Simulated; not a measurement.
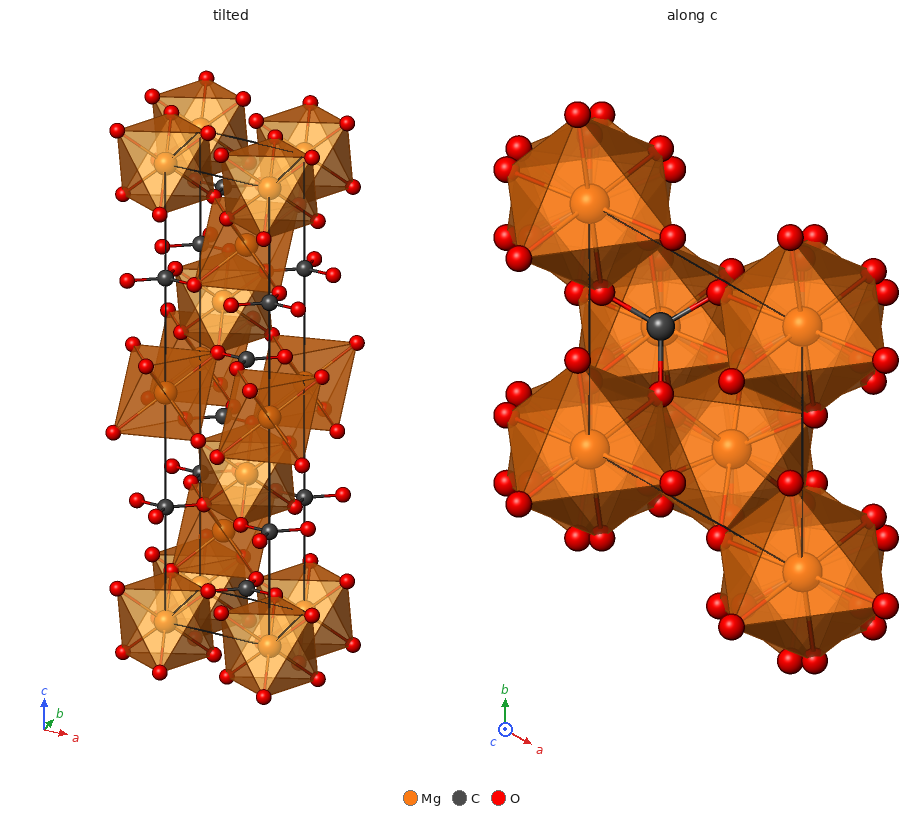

The figure gives a polyhedral picture of the atoms, viewed slightly off an axis and along the c axis. The parallelepiped is the conventional unit cell. Some atoms of the next cells are drawn as well. Cell: a = 4.60 Å, b = 4.60 Å, c = 15.04 Å, α = 90.00°, β = 90.00°, γ = 120.00°.

The structure is a measured structure from the Crystallography Open Database, scaled to 97.1 % of the listed volume; no relaxation was done. It was the input of a calculation with the program.

> Explain the picture.

It has the composition MgCO$_{3}$. The structure has R-3c (No. 167) symmetry and a rhombohedral (trigonal R) lattice. The cell has 30 atoms, namely 6 Mg, 6 C, 18 O. The polyhedra are MgO6 octahedra; they share corners. Each Mg has six O in an octahedral arrangement at about 2.1 Å. C is linked to three O in a trigonal planar arrangement at about 1.3 Å. O bonds to two Mg and one C in a distorted trigonal planar arrangement (about 2.1 Å to Mg, 1.3 Å to C). The bonds build a three-dimensional framework.

Computed with DFT, PAW plane waves, r2SCAN. Settings: a kinetic-energy cutoff of 500 eV, k-points about 0.23 Å⁻¹ apart, Fermi-Dirac smearing of 0.1 eV, no spin polarisation.

> How large a gap does the method give, if there is one?

An insulator at this level, with a gap of 5.92 eV on the k-mesh.

> How are the electrons shared out in a Bader analysis?

Mg +1.78 e; C +2.44 e; O -1.41 e.

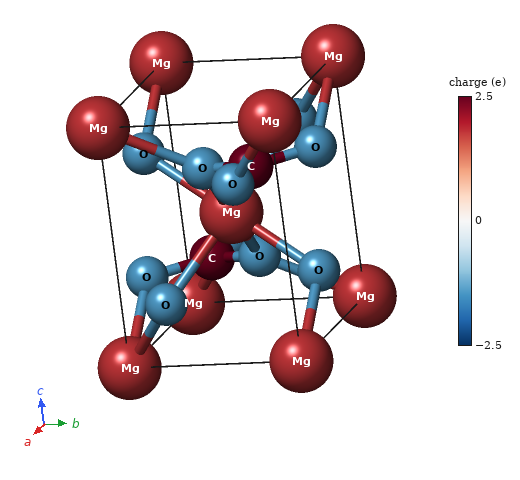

The atoms coloured by those charges. The run's cell of 10 atoms is drawn in a reduced setting, so axes and origin can differ from the first picture.

> Do the forces and the stress vanish for this geometry?

No. The largest force is 0.78 eV/Å, on O. The pressure is 4.0 GPa. The stress isn't hydrostatic: its largest component is 6.3 GPa in size.

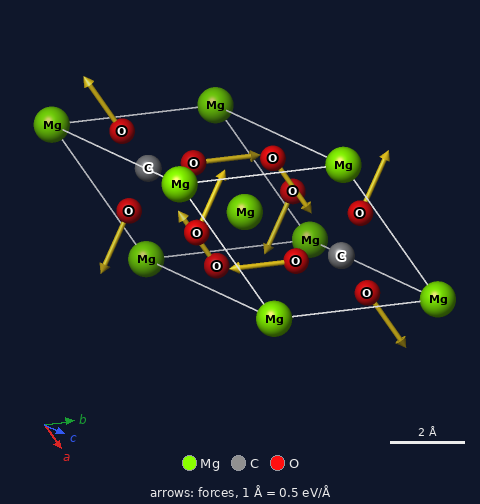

The forces as arrows. The run's cell of 10 atoms is drawn in a reduced setting, so axes and origin can differ from the first picture.

Cost: the run behind this (10 atoms in its input) took 2 min (wall time) on one thread of Arm Neoverse V1. The command was `dft run input.yaml --threads 1 --pin off --max-ram 2560MiB --backend cpu --events-out ev --progress --plain --runs-dir out`. The host was shared, and the program was a development build.
